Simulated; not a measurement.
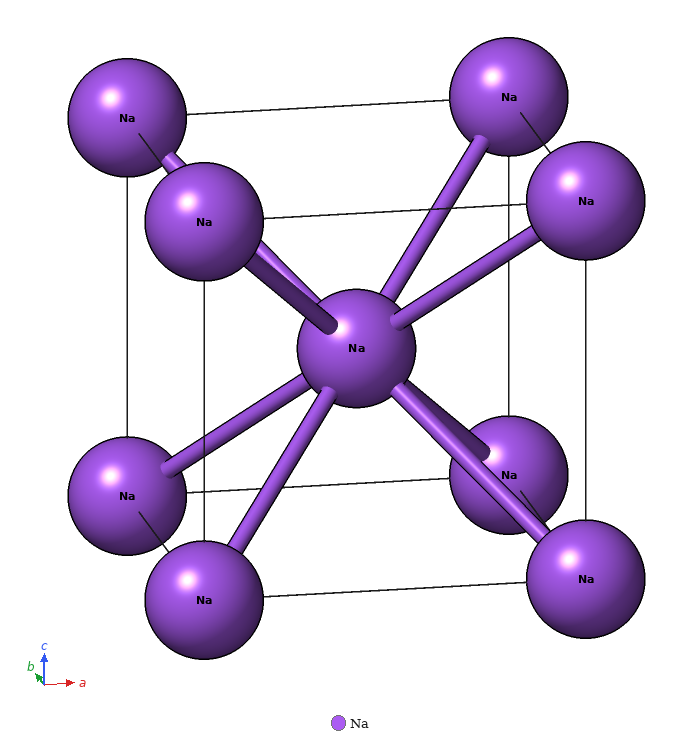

The figure gives a ball-and-stick picture of the atoms, viewed slightly off an axis. Lines trace the edges of the drawn cell (a repeat of the simulation cell).

The cell is given by a = 4.235 Å, b = 4.235 Å, c = 4.277 Å, α = 90.00°, β = 90.00°, γ = 90.00°.

Question: How many atoms does the cell contain?

Answer: 2 (sodium), counting shared atoms by their share.

Question: Which atoms are bonded to Na?

Answer: Each Na has eight Na in a cubic arrangement at about 3.7 Å.

Question: What extended units do the bonds make?

Answer: The bonds build a three-dimensional framework.

Question: What pseudo-symmetry does the cell have?

Answer: Strictly the space group is I4/mmm (No. 139, within 0.01 Å). It is a distorted form of a body-centred cubic structure, space group Im-3m (No. 229) within 0.25 Å: body-centred cubic (W type).

Provenance: a measured structure from the Crystallography Open Database. The cell was then strained or its atoms displaced on purpose. It went into a calculation with the program.

Time and hardware: the run behind this took 6.2 s of wall time on one thread of Arm Neoverse V2, with a peak memory of 0.29 GiB. The command was `dft run input.yaml --threads 1 --pin off --max-ram 3072MiB --backend cpu --events-out ev --progress --plain --runs-dir out`. The host was shared, and the program was a development build.
